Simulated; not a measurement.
**TlSe: single-point calculation**

System: TlSe (8 atoms in the cell).
Method: DFT PBE, scalar-relativistic, plane waves, PAW, no spin polarisation.

The structure derives from an entry of the Crystallography Open Database. It belongs to a series of runs on one base structure; here: structure reported for this formula (I4/mcm, No. 140). Figures and captions count atoms from 1; the log counts them from 0 in places.

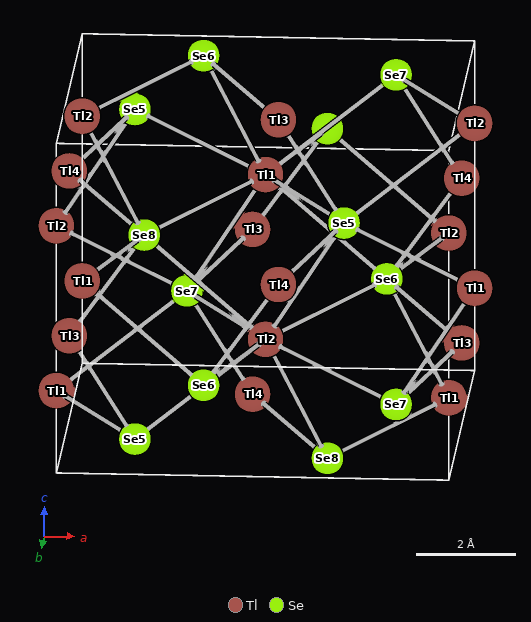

**Figure 1.** The structure as given in the input (ball-and-stick view of the cell 2 times as large as that of the calculation, set on its symmetry axes, seen at an oblique angle; atoms are numbered from 1 in the order of the input).

## Input
```yaml
crystal:
  lattice:
    - [-4.01, 4.01, 3.5]
    - [4.01, -4.01, 3.5]
    - [4.01, 4.01, -3.5]
  atoms:
    - { symbol: Tl, position: [0.25, 0.25, 0.0] }
    - { symbol: Tl, position: [0.75, 0.75, 0.0] }
    - { symbol: Tl, position: [0.75, 0.25, 0.5] }
    - { symbol: Tl, position: [0.25, 0.75, 0.5] }
    - { symbol: Se, position: [0.679, 0.179, 0.858] }
    - { symbol: Se, position: [0.179, 0.321, 0.5] }
    - { symbol: Se, position: [0.321, 0.821, 0.142] }
    - { symbol: Se, position: [0.821, 0.679, 0.5] }
basis:
  ecutwfc: 420
kpoints:
  mp_grid: { grid: [4, 4, 4] }
hamiltonian:
  xc: pbe
scf:
  occupations: { method: gaussian, width: 0.1 }
  lower_state_search: "off"
output:
  forces: true
  stress: true
  eigenvalues: true
```

Hardware: 1 thread of Intel Xeon @ 2.90GHz (Ice Lake), 192 GiB of memory available, shared host.

Launched with:
```bash
dft run input.yaml --threads 1 --pin off --max-ram 2560MiB --backend cpu --events-out ev --progress --plain --runs-dir out
```

## The program's output
```
Engine: dft, x86_64-unknown-linux-gnu
Pseudopotentials: kind: paw
Pseudopotential: Tl, paw, valence charge 13, recommended cutoff 420 eV (normal), Tl.paw
Pseudopotential: Se, paw, valence charge 16, recommended cutoff 420 eV (normal), Se.paw
Functional definition: PBE
  parameter kappa = 0.804
  parameter beta = 0.06672455060314922
  exchange = pbe_x(kappa = kappa, mu = beta*pi^2/3)
  correlation = pbe_c(beta = beta)
Crystal: 8 atoms, lattice volume = 225.121 Å³
Basis set: ecut = 420 eV, 4367 PW (Γ), exchange–correlation on 90×90×90 points (8 copies of the dense FFT grid, shifted against one another)
Bands: 70, of which v1, the nominal top of the filled ones, is band 58 counted from 1 (57 counted from 0)
Symmetry: 16 space group operations
Space group: I4/mcm (ITA 140), of the structure as read, at distance tolerance 6.1e-5 Å
k-points: 13 of 64
Non-local potential: Tl, projectors of the file, l = 0: 2, l = 1: 2, l = 2: 2, l = 3: 1
Non-local potential: Se, projectors of the file, l = 0: 2, l = 1: 2, l = 2: 3, l = 3: 1
PAW form: soft (Blöchl's): semilocal exchange-correlation on the pseudo side does not see the compensation charge
PAW one-centre angular grid: Tl, 590 points (default); XC on 64 Gauss nodes
PAW one-centre angular grid: Se, 590 points (default); XC on 64 Gauss nodes
Initial density: superposition of atomic densities (neutral atoms: chi_scale 0, normalization atom), corrected by the library's trained network
Initial wavefunctions: pseudopotential atomic-orbital guess
Functional: x = pbe(κ = 0.804, μ = 0.2195149727645171), c = pbe(β = 0.06672455060314922)
SCF iter   1: F=—  HF=-67654.967914 eV  |F-HF|=—  |Δ(HF+E_count)|=         —  Δρ=7.26e-4  dr2=7.18e-4  ethr=1.77e-3  ⟨swp⟩=6.1  Hψ=3542  notcnv=0  defer=3
preconditioner: auto → Resta (q_TF=auto, 2.443 Å⁻¹)  ε∞=4.2  [insulator: Δε(μ)=0.409 eV  Ē_g=12.035 eV  σ=0.100 eV  W_gap=0.99  n_scr=54 (ndim 8)  ℏωp=21.6 eV  f_vac=0.000  D(μ)=0.01/eV (n_scr^D=0)  ε∞_Penn≈4.2]
SCF iter   2: F=—  HF=-67654.968410 eV  |F-HF|=—  |Δ(HF+E_count)|=   4.96e-4  Δρ=4.14e-4  dr2=2.68e-4  ethr=6.19e-7  ⟨swp⟩=2.1  Hψ=1232  notcnv=0  defer=5
SCF iter   3: F=—  HF=-67654.968774 eV  |F-HF|=—  |Δ(HF+E_count)|=   3.64e-4  Δρ=4.79e-5  dr2=4.33e-6  ethr=2.31e-7  ⟨swp⟩=2.0  Hψ=1335  notcnv=0
automatic band count: iteration 3 solves 67 bands in place of 70: the levels show a gap, and the empty bands left out lie too high to hold charge; the band table lists the bands solved (type scf.n_extra_bands for more)
SCF iter   4: F=—  HF=-67654.968729 eV  |F-HF|=—  |Δ(HF+E_count)|=   4.50e-5  Δρ=1.63e-5  dr2=4.20e-7  ethr=3.73e-9  ⟨swp⟩=2.0  Hψ=1596  notcnv=0
iter 5 did not close the SCF: its close was put off for the readings that it lacked (scf_convergence_deferred on its scf_iter line)
SCF iter   5: F=-67654.968730 eV  HF=-67654.968730 eV  |F-HF|=1.37e-8  |Δ(HF+E_count)|=   5.30e-7  Δρ=5.00e-6  dr2=6.11e-8  ethr=3.62e-10  ⟨swp⟩=2.0  Hψ=1596  notcnv=0
SCF iter   6: F=-67654.968730 eV  HF=-67654.968730 eV  |F-HF|=3.58e-9  |Δ(HF+E_count)|=   3.05e-8  Δρ=1.40e-6  dr2=5.75e-9  ethr=5.27e-11  ⟨swp⟩=4.9  Hψ=3339  notcnv=0
SCF 1 converged in 6 iterations: F = -67654.968730 eV  dr2 = 5.75e-9
  greatest PAW one-centre occupation: 1.000 electrons in one spin orbital (limit 2), on the Se atom at site 7 (counted from 0), in its partial waves of l = 2
```

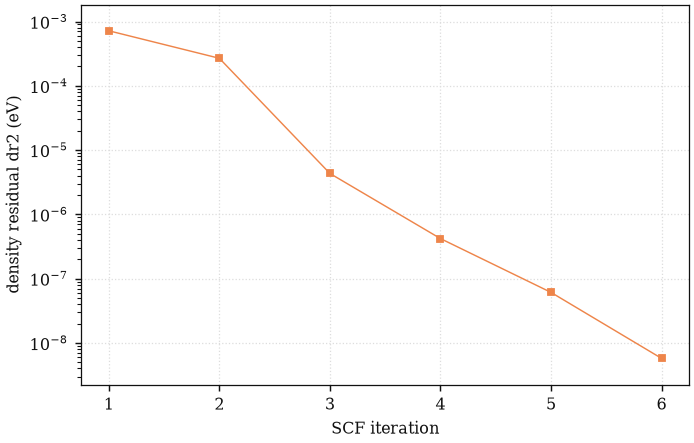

**Figure 2.** Convergence of the self-consistent field: density residual dr2 against the SCF iteration. The residual falls at every step.

```
SCF converged after 6 iterations
Free energy (F): -67654.968730 eV
Harris-Foulkes:  -67654.968730 eV  (|F-HF|=3.58e-9)
Internal energy: -67654.968672 eV  (E = F + TS)
E sigma→0 (E₀):  -67654.968701 eV
Entropy (-TS):   -0.000057 eV (-0.007 meV/atom)
Fermi energy:    8.623297 eV
--- Per-component energies (eV) ---
  E_band       = -1560.570989
  E_kinetic    = 1812.870757
  E_local      = -13817.810679  (includes V_loc(G=0)·N_el)
  E_nonlocal   = -1111.151329
  E_hartree    = 6369.668183
  E_xc         = -1337.002692
  E_vxc        = -957.818848  (∫ρ·V_xc dr)
  E_paw        = -48308.935630  (= ΣΔE_a)
  E_vpaw       = -225.994751  (= ΣTr[D̂ρ^β])
  E_aug_tail   = -0.002257  (compensation charges beyond the density's cutoff)
  E_ewald      = -11262.605025
  E_smearing   = -0.000057  (= −TS)
  E_closure    = 0.000000  (closes the sum)
  Σ components = -67654.968730   (vs F -67654.968730, Δ=0.00e0)
--- Forces (eV/Å), atoms counted from 1 ---
  atom   1  Tl    -0.00000000     0.00000000     0.00000000
  atom   2  Tl    -0.00000000     0.00000000     0.00000000
  atom   3  Tl     0.00000000     0.00000000     0.00000000
  atom   4  Tl    -0.00000000    -0.00000000     0.00000000
  atom   5  Se     0.23335335     0.23335335     0.00000000
  atom   6  Se    -0.23335335     0.23335335     0.00000000
  atom   7  Se    -0.23335335    -0.23335335     0.00000000
  atom   8  Se     0.23335335    -0.23335335     0.00000000
  max |Σ_I F_I| component: 5.55e-17 eV/Å
--- Stress (GPa, compression-positive) ---
        2.765491       0.000000       0.000000
        0.000000       2.765491      -0.000000
        0.000000      -0.000000       3.214415
  P = ⅓ Tr σ = 2.9151 GPa (29.151 kbar)
--- Band table (eV; the first three rows and the last of 13) ---
  k-point 0: bands = ["-39.0453", "-39.0453", "-39.0452", "-39.0451", "-39.0436", "-39.0435", "-39.0433", "-39.0433", "-38.9579", "-38.9579", "-38.9578", "-38.9578", "-38.9337", "-38.9336", "-38.9336", "-38.9335", "-38.9137", "-38.9137", "-38.9136", "-38.9136", "-5.1580", "-4.6979", "-4.6979", "-4.6413", "-3.3564", "-3.1755", "-3.1273", "-3.1273", "-3.1221", "-3.0671", "-2.9081", "-2.7675", "-2.7044", "-2.7044", "-2.6596", "-2.4759", "-2.4745", "-2.4720", "-2.4179", "-2.4179", "-2.3259", "-2.2804", "-2.1877", "-2.1877", "2.1624", "2.2151", "3.4227", "4.1690", "4.1697", "4.6413", "4.6413", "4.8136", "4.8136", "5.2667", "7.1012", "7.1012", "7.1379", "7.4120", "9.4216", "10.0392", "11.5437", "12.4942", "12.4942", "13.3288", "13.3288", "13.5359", "13.5359"]
  k-point 1: bands = ["-39.0453", "-39.0453", "-39.0452", "-39.0451", "-39.0436", "-39.0435", "-39.0434", "-39.0433", "-38.9579", "-38.9579", "-38.9578", "-38.9578", "-38.9336", "-38.9336", "-38.9336", "-38.9335", "-38.9137", "-38.9137", "-38.9136", "-38.9136", "-5.0634", "-4.7289", "-4.6893", "-4.6000", "-3.3369", "-3.1819", "-3.1281", "-3.1274", "-3.1130", "-3.0616", "-2.9039", "-2.7678", "-2.7543", "-2.6845", "-2.6732", "-2.5129", "-2.4775", "-2.4768", "-2.4197", "-2.4181", "-2.3332", "-2.3185", "-2.3014", "-2.2263", "2.0068", "2.0405", "2.9257", "3.5906", "4.3891", "4.8131", "5.3002", "5.5835", "5.7661", "5.7857", "6.5436", "7.0776", "7.4940", "7.5205", "9.2373", "9.6725", "10.7926", "12.1193", "12.1698", "12.3279", "13.0014", "13.3066", "13.4171"]
  k-point 2: bands = ["-39.0453", "-39.0453", "-39.0452", "-39.0451", "-39.0436", "-39.0435", "-39.0434", "-39.0433", "-38.9579", "-38.9579", "-38.9578", "-38.9578", "-38.9336", "-38.9336", "-38.9336", "-38.9336", "-38.9137", "-38.9137", "-38.9136", "-38.9136", "-4.9122", "-4.8143", "-4.6806", "-4.5531", "-3.3058", "-3.1882", "-3.1290", "-3.1274", "-3.1035", "-3.0559", "-2.8994", "-2.7954", "-2.7683", "-2.7678", "-2.6120", "-2.5760", "-2.4818", "-2.4805", "-2.4216", "-2.4184", "-2.3932", "-2.3486", "-2.3403", "-2.2693", "1.8453", "2.2324", "2.2722", "3.3313", "4.7168", "5.0487", "5.6752", "6.3174", "6.4787", "6.5244", "6.7345", "6.9634", "7.0483", "7.6525", "9.1732", "9.5697", "10.1545", "10.9045", "11.0398", "11.7334", "12.7783", "13.3848", "13.5504"]
  k-point 12: bands = ["-39.0454", "-39.0453", "-39.0451", "-39.0451", "-39.0435", "-39.0435", "-39.0435", "-39.0434", "-38.9579", "-38.9579", "-38.9578", "-38.9578", "-38.9337", "-38.9336", "-38.9336", "-38.9335", "-38.9137", "-38.9137", "-38.9137", "-38.9136", "-4.7753", "-4.7753", "-4.6343", "-4.5477", "-3.2712", "-3.2071", "-3.1300", "-3.1300", "-3.1209", "-3.0724", "-2.9148", "-2.7627", "-2.6852", "-2.6724", "-2.6724", "-2.5992", "-2.5992", "-2.5045", "-2.4807", "-2.4541", "-2.4313", "-2.4197", "-2.4197", "-2.3430", "1.3563", "1.6404", "1.8887", "4.7109", "5.4341", "6.1801", "6.2017", "6.2017", "6.3512", "6.3512", "6.8706", "6.8706", "7.3697", "8.4350", "9.0322", "9.6592", "10.4577", "10.6710", "10.6710", "11.0737", "11.0737", "12.0832", "13.0296"]
```

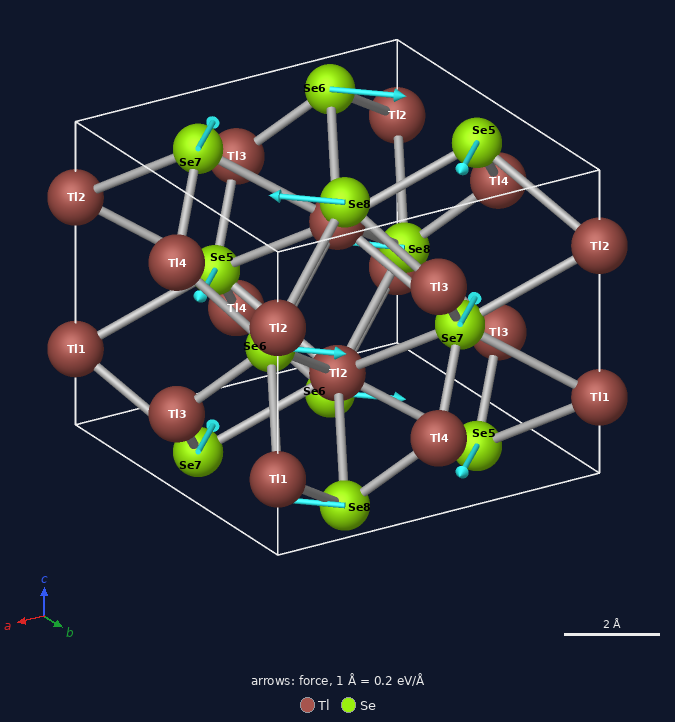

**Figure 3.** Forces on the atoms as teal arrows (ball-and-stick view of the cell 2 times as large as that of the calculation, set on its symmetry axes, seen at an oblique angle; atoms are numbered from 1 in the order of the input). The largest act on all 4 Se atoms (0.33 eV/Å). The geometry is not a stationary point of this energy.

## Summary

```tsv
quantity	value
outcome	converged
space group (tolerance 0.01 Å)	I4/mcm (140)
electrons treated	116
free energy	−67654.9687 eV
Fermi energy	8.623 eV
gap on the k-point mesh	0.41 eV
pressure	2.92 GPa
largest force (length of the vector)	0.330 eV/Å
wall time	8.8 s
peak memory	0.57 GiB
```

Spin–orbit coupling is left out, which matters for Tl.
